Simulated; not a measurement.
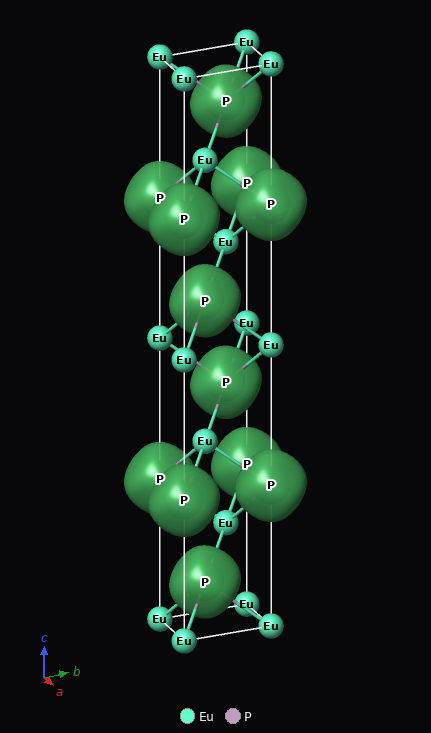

EuP. Isosurface of the electron localisation function at 0.75 (green), seen slightly off an axis. Only the valence region is drawn (cores and ρ < 0.01 e/Å³ removed). Sticks mark near contacts.

Space group Fm-3m; a structure from a database of computed crystals, not necessarily the ambient phase; no Hubbard U on the f states and no spin–orbit coupling; spin-polarised.

These are results of DFT, PBE, PAW with the program's default frozen-core files, scalar-relativistic, not measurements.

In a PAW calculation such maps are meaningful between the atoms, not at the nuclei.

Input

```
crystal:
  lattice:
    - [0.0, 2.9580733393, 2.9580733393]
    - [-2.9580733393, 2.9580733393, 0.0]
    - [-2.9580733393, -2.9580733393, 5.9161466786]
  atoms:
    - { symbol: Eu, position: [0.0, 0.0, 0.0], spin: 7.0 }
    - { symbol: Eu, position: [0.0, 0.5, 0.5], spin: -7.0 }
    - { symbol: P, position: [0.5, 0.25, 0.75] }
    - { symbol: P, position: [0.5, 0.75, 0.25] }
magnetization:
  spin_polarized: true
kpoints:
  mp_grid: { grid: [8, 8, 8] }
scf:
  occupations: { method: fermi_dirac, width: 0.05 }
hamiltonian:
  xc: pbe
  pseudopotentials: { kind: paw }
output:
  forces: true
  stress: true
  eigenvalues: true
  populations: true
  write_density: true
  write_potential: true
  elf: true
  volumetric_format: npy
```

Launched as:

```sh
dft run input.yaml --threads 2 --pin off --max-ram 6144MiB --backend cpu --events-out ev --progress --plain --runs-dir out
```

Below, planes, directions and counts refer to the cell of the magnetic structure (a = 4.18 Å, b = 4.18 Å, c = 20.49 Å, α = 90.00°, β = 90.00°, γ = 120.00°).

Question: Where are the electrons localised?

Answer: The surface consists of six regions wrapped around P (the valence shell of each), counted in one cell of 12 atoms. Regions shared between cells count once. Along the contacts the grid gives the following. Eu–P (2.96 Å): the ELF peaks at about 0.85 in the valence shell of P, 0.9 Å from its nucleus, and drops to about 0.15 between the two atoms.

Run time: the run behind this (4 atoms in its input) needed 7.4 s of wall time on 2 threads of Intel Xeon 6975P-C (Granite Rapids), with a peak memory of 0.71 GiB. The host was shared, so the time is rough. The program was a development build.
